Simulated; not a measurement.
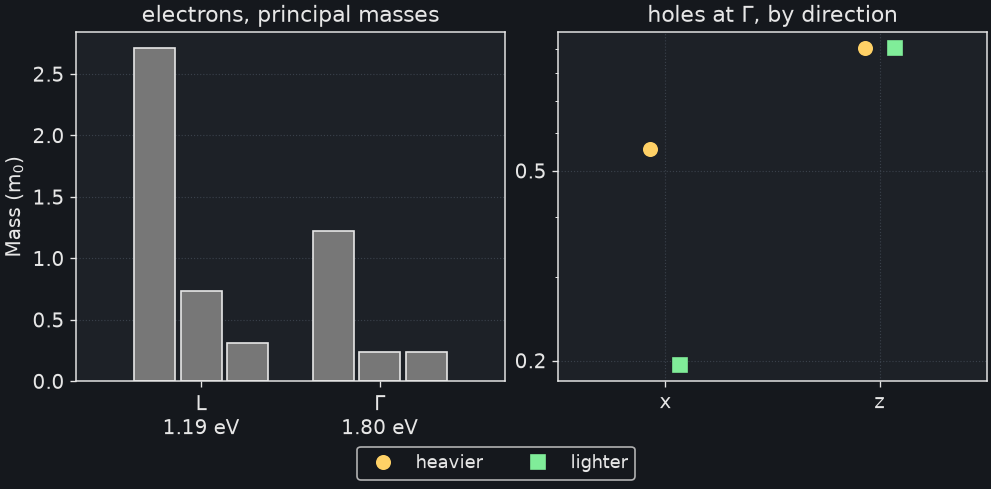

Effective masses at the band extrema of LuCuS2, space group P3m1, 4 atoms in the cell, in a cell relaxed beforehand (a = 3.799 Å, c = 5.989 Å (hexagonal axes)), in units of the free-electron mass, from finite differences of the levels. Left, the three principal masses of each conduction valley, with its energy above the valence top; right, the masses of the bands that meet at the valence top.

Computed with an electronic-structure code: PBEsol, all-electron LAPW, no spin polarisation, no spin-orbit coupling, 6×6×4 k mesh, fixed occupations.

What are the masses of the lowest valley?

Answer. It lies at L, 1.19 eV above the valence top, with principal masses 2.71, 0.733 and 0.313. Its 3 equivalent valleys give a density-of-states mass N^(2/3) (m1 m2 m3)^(1/3) = 1.77.

How do the hole masses depend on direction?

Answer. Along x (in the plane) 0.555 and 0.195; along z (along c) 0.906 and 0.906.

Not shown: a further valence band at Γ, 0.188 eV under the top.

```
valley  energy (eV)  valleys    m1     m2     m3
     L         1.19        3  2.71  0.733  0.313
     Γ         1.80        1  1.22  0.235  0.235
```

Spin-orbit coupling is left out, which matters for Lu. LDA, GGA and most meta-GGA functionals understate gaps. Semilocal functionals put the filled 4f levels of Lu too high. The cell comes from a database of computed structures, and whether it is the stable form of this composition wasn't checked. Without spin-orbit coupling the bands that meet at the top aren't the heavy and light holes of experiment. An understated gap makes light masses too light.

A run of the calculation behind this (4 atoms in its input) needed 54 s of wall time on one thread of Arm Neoverse V2, with a peak memory of 0.46 GiB. Command: `dft run input.yaml --threads 1 --pin off --max-ram 3072MiB --backend cpu --events-out ev --progress --plain --runs-dir out`. The host was shared with other jobs. The program was a development build.
